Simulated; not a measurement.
Al: several calculations on one system

### Relaxation

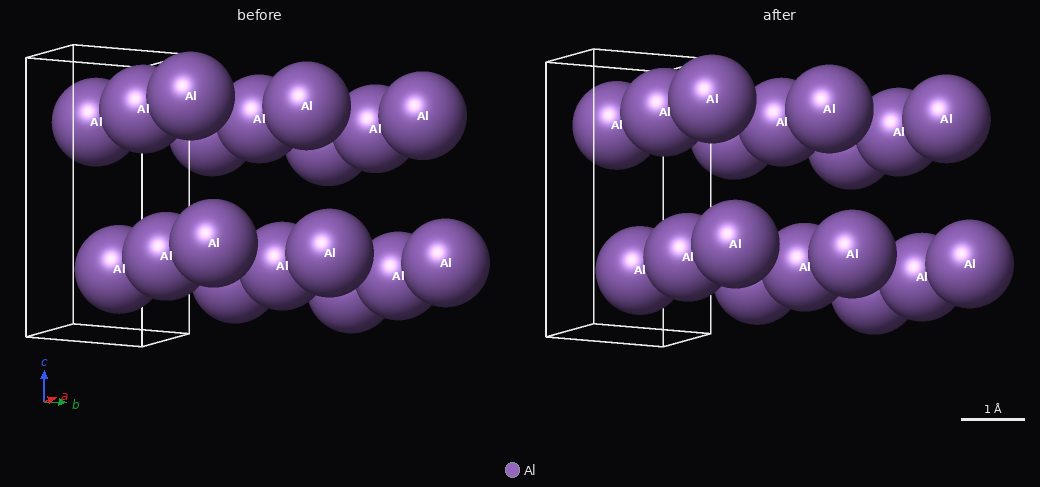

The structure of crystalline Al (set up in P6_3/mmc) before (left) and after (right) a relaxation, at one scale.

Style: spheres-only. Shown: the cell of the calculation, repeated 3 × 3 × 1 with one cell outlined, from a free direction.

Case: relaxed at 12 GPa.

Theory: DFT PBE+D3(BJ), scalar-relativistic, plane waves, PAW. Settings: plane-wave cutoff 420 eV; k-point mesh 18 × 18 × 10; occupations gaussian; smearing width 0.1 eV; target pressure 12 GPa; no spin polarisation; cell and atoms relaxed; force threshold 0.008 eV/Å; at most 50 steps.

Summarise the run.

The atoms keep their places relative to the cell (all moves are under 0.005 Å). The drawn cell changes as follows: a = b 2.697 → 2.723 Å (+1.0 %), c 4.496 → 4.425 Å (−1.6 %); the volume changes by +0.3 %. Near-neighbour distances that change, for instance: Al–Al 2.697 → 2.723 Å, Al–Al 2.735 → 2.714 Å. The space group stays P6_3/mmc (No. 194). After 9 accepted moves (13 points after the start) the energy has fallen by 4.2 meV per atom. With the target pressure of 12 GPa, the enthalpy E + pV changes by −0.6 meV per atom. All forces vanish by symmetry, so only the cell relaxes. Pressure: 12.52 GPa at the start and 12.00 GPa at the end. The line search rejected the trial steps at points 4, 7, 9 of the run, counted from 0. At 1 point the geometry stayed and the basis and grid were re-selected for the new cell (energy shift of less than 0.05 meV per atom at most each time). The run took roughly 70 core-seconds on a shared host.

### Relaxation

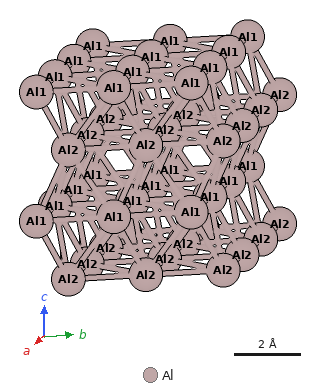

Starting structure of crystalline Al (set up in P6_3/mmc). The picture is a ball-and-stick view of the cell of the calculation, repeated 4 × 3 × 2 with one cell outlined, seen slightly off an axis.

Case: relaxed at 90 GPa.

These are results of DFT PBE+D3(BJ), scalar-relativistic, plane waves, PAW, not measurements.

Input file:
```yaml
crystal:
  lattice:
    - [2.4788225142, 0.0, 0.0]
    - [-1.2394112571, 2.1467232688, 0.0]
    - [0.0, 0.0, 4.0460233784]
  atoms:
    - { symbol: Al, position: [0.6666666667, 0.3333333333, 0.75] }
    - { symbol: Al, position: [0.3333333333, 0.6666666667, 0.25] }
basis:
  ecutwfc: 420
kpoints:
  mp_grid: { grid: [21, 21, 10] }
hamiltonian:
  xc: pbe
  dispersion: d3bj
scf:
  occupations: { method: gaussian, width: 0.1 }
output:
  forces: true
  stress: true
  eigenvalues: true
relax:
  adjacent_minimum: "off"
  f_tol: 0.008
  max_steps: 50
  cell: { stress_tol: 0.08, p_target: 90.0 }
```

Run as
```bash
dft run input.yaml --threads 1 --pin off --max-ram 1331MiB --backend cpu --events-out ev --progress --plain --runs-dir out
```

**Predict the outcome.**

After 3 accepted moves (4 points after the start) the energy has risen by 235 meV per atom. With the target pressure of 90 GPa, the enthalpy E + pV changes by −23.7 meV per atom. All forces vanish by symmetry, so only the cell relaxes. The pressure goes from 74.04 to 89.97 GPa. The SCF was repeated once at an unchanged geometry on a basis and grid sized afresh for the cell, which shifted the energy by 0.2 meV per atom at most. No atom moves by more than 0.005 Å relative to the cell. Cell: a = b 2.479 → 2.445 Å (−1.4 %), c 4.046 → 3.980 Å (−1.6 %). Volume −4.3 %. Among the contacts that change: Al1–Al2 2.478 → 2.440 Å, Al1–Al1 2.479 → 2.445 Å. The space group stays P6_3/mmc (No. 194).

History of the run:

```csv
step,"E − E(0), meV/atom","pressure, GPa","volume, Å³/atom",note
0,0.00,74.04,10.765,
1,205.69,88.05,10.357,
2,236.02,90.10,10.302,
3,234.68,90.01,10.305,
4,234.85,89.97,10.305,"same geometry, new basis"
```

After the run, drawn alike:

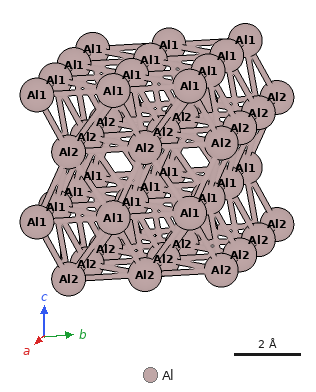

### A change

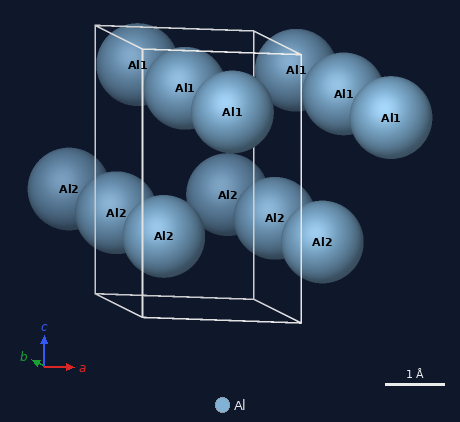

The starting point is a crystal of Al (set up in P6_3/mmc). A spheres-only model of the cell of the calculation, repeated 2 × 3 × 1 with one cell outlined, seen slightly off an axis.

The calculation used DFT PBE+D3(BJ), scalar-relativistic, plane waves, PAW. Set-up: plane-wave cutoff 420 eV; occupations gaussian; smearing width 0.1 eV; no spin polarisation. The k-mesh is chosen for each cell (18×18×10, 21×21×10).

Change: The crystal is put under a hydrostatic pressure of 90 GPa. Cell and atoms are relaxed at that pressure.

The input:

The input is the one shown above.

Question: What does the calculation give for the changed structure?

Answer: It costs 1082 meV per atom. (The two runs use different k-meshes.) The pressure goes from 0.0 to 90.0 GPa. Cell: a = b 2.804 → 2.445 Å (−12.8 %), c 4.676 → 3.980 Å (−14.9 %). Volume −35.3 %. No atom moves by more than 0.005 Å relative to the cell. Near-neighbour distances before and after: Al–Al 2.844 → 2.440 Å, Al–Al 2.804 → 2.445 Å. The space group stays P6_3/mmc (No. 194).

The changed structure in the same view:

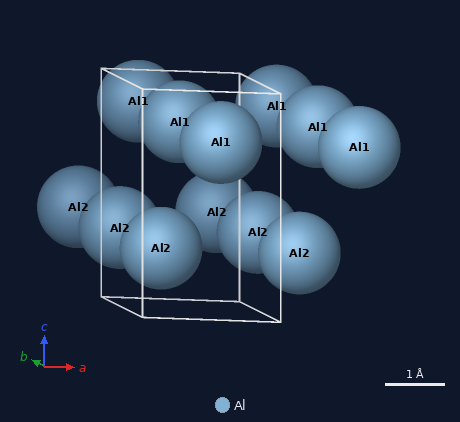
